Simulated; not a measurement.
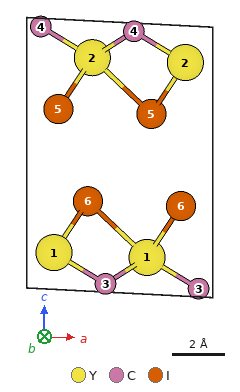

This is the input geometry for a relaxation of crystalline YCI (set up in C2/m) (coarse preliminary run). The picture is a ball-and-stick view of the conventional cell (2 times the calculation's cell), seen along the b axis. Lengths and directions refer to the drawn axes.

Method: DFT PBE+D3(BJ), scalar-relativistic, plane waves, PAW.

Input file:
```yaml
crystal:
  lattice:
    - [3.587, -1.933, 0.0]
    - [3.587, 1.933, 0.0]
    - [-0.5412924506, 0.0, 10.397920296]
  atoms:
    - { symbol: "Y", position: [0.147, 0.147, 0.136] }
    - { symbol: "Y", position: [0.853, 0.853, 0.864] }
    - { symbol: C, position: [0.42366, 0.42366, 0.0306] }
    - { symbol: C, position: [0.57634, 0.57634, 0.9694] }
    - { symbol: I, position: [0.1707, 0.1707, 0.6676] }
    - { symbol: I, position: [0.8293, 0.8293, 0.3324] }
basis:
  ecutwfc: 420
kpoints:
  mp_grid: { grid: [6, 6, 2] }
hamiltonian:
  xc: pbe
  dispersion: d3bj
scf:
  occupations: { method: gaussian, width: 0.1 }
output:
  forces: true
  stress: true
  eigenvalues: true
relax:
  adjacent_minimum: "off"
  f_tol: 0.05
  max_steps: 70
  cell: { stress_tol: 0.5 }
```

Command:
```bash
dft run input.yaml --threads 2 --pin off --max-ram 5120MiB --backend cpu --events-out ev --progress --plain --runs-dir out
```

Q: Predict the outcome.

A: The largest moves relative to the cell, 0.054 Å, are those of Y1 and Y2. Y2 goes along [2 0 3]. By element the largest moves are Y 0.054 Å, I 0.025 Å, C 0.011 Å. The volume changes by +1.0 %, with a 7.174 → 7.245 Å (+1.0 %), b 3.866 → 3.873 Å (+0.2 %), c 10.412 → 10.403 Å (−0.1 %), β 93.0° → 93.5°. Some distances before and after: Y1–Y2 3.442 → 3.332 Å, Y1–I6 3.140 → 3.197 Å, Y1–C4 2.629 → 2.591 Å, C3–C4 1.296 → 1.328 Å. Among the angles between lasting bonds that change: Y1–C4–Y1 94.7° → 96.7°, Y1–C4–Y2 80.3° → 78.3°. The space group stays C2/m (No. 12). The energy falls by 8.7 meV per atom in 2 accepted moves (4 points after the start). The largest force component goes from 1.3 to 0.048 eV/Å. The pressure goes from 1.10 to −0.01 GPa. The line search rejected the trial step at point 1 of the run. At 1 point the geometry stayed and the basis and grid were re-selected for the new cell (energy shift of 0.1 meV per atom at most each time). The run took 31 s on 2 threads of Arm Neoverse V1 (shared host), peak memory 0.5 GiB.

After the run, drawn alike:

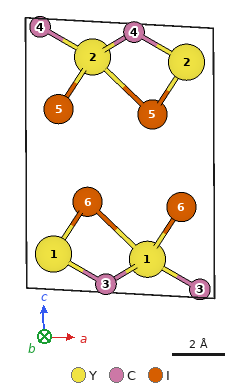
